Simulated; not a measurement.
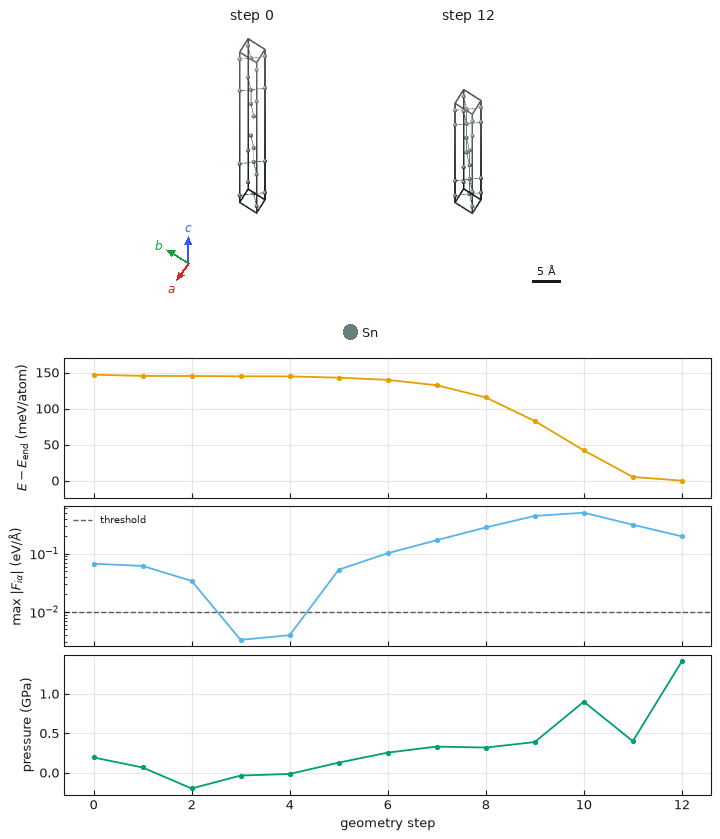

First and last geometry of a relaxation of crystalline Sn (a generated structure, set up in R-3m), with the history of the run. The picture is a ball-and-stick view of the conventional cell (3 times the calculation's cell), seen from a free direction. Lengths and directions refer to the drawn axes.

Case: C → Sn on all its sites, cell and atoms relaxed.

Theory: DFT PBE, scalar-relativistic, plane waves, PAW. (plane-wave cutoff 420 eV; k-point mesh 12 × 12 × 12; occupations gaussian; smearing width 0.1 eV; no spin polarisation; cell and atoms relaxed; force threshold 0.01 eV/Å; at most 60 steps)

### Read the history and describe the run.

The run was cut off at its time limit before it had confirmed the relaxation, so the last structure need not be the relaxed one. Over 12 geometry steps the energy falls by 147 meV per atom. Largest force component: 0.067 eV/Å at the start, 0.2 eV/Å at the end. Pressure: 0.19 GPa at the start and 1.41 GPa at the end. The largest moves relative to the cell, 0.84 Å, are those of Sn atoms. The volume changes by −30.5 %, with a = b 4.646 → 4.767 Å (+2.6 %), c 32.458 → 21.416 Å (−34.0 %). Among the contacts that change: Sn–Sn 6.846 → 3.173 Å, Sn–Sn 2.853 → 2.922 Å, Sn–Sn 3.003 → 2.986 Å. New bonds form: Sn–Sn (6.85 → 3.17 Å). The space group stays R-3m (No. 166). Cost: 13 min on 1 thread of Intel(R) Xeon(R) Platinum 8488C (Sapphire Rapids), with other jobs on the host, peak memory 1.1 GiB.
